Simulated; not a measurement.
System: rocksalt KF, space group Fm-3m (No. 225), 2 atoms in the primitive cell, in a cell relaxed beforehand; cubic a = 5.308 Å. Here all lengths are changed by ±0.5 %, and the atoms are carried along without relaxing. PBEsol, built-in PAW set, no spin polarisation, no spin-orbit coupling, 8×8×8 k mesh, 420 eV cutoff.

Unstrained, the conduction levels that are followed lie 6.15 eV (Γ), 8.13 eV (X) and 9.06 eV (L) above the valence top at Γ.

> How will the band edges respond?

For each 1 % of strain: −153 meV at Γ, −17 meV at X and −121 meV at L. Over dlnV = 3 % that gives deformation potentials of −5.1 eV at Γ, −0.6 eV at X and −4.0 eV at L, against the valence top.

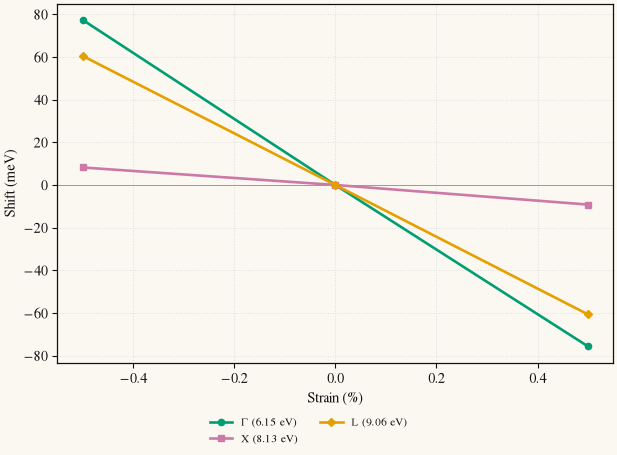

Shifts of the lowest conduction level at the points named, against the centre of the valence top at Γ (unstrained energies in the legend).

The PAW data sets were made with another functional. LDA, GGA and most meta-GGA functionals understate gaps.

Cost: 3 timed runs behind this (inputs of 2 atoms) took 1.1 to 1.2 s of wall time each, on one thread of Intel Xeon Platinum 8488C (Sapphire Rapids). The hosts were shared, so the times are rough. The program was a development build.
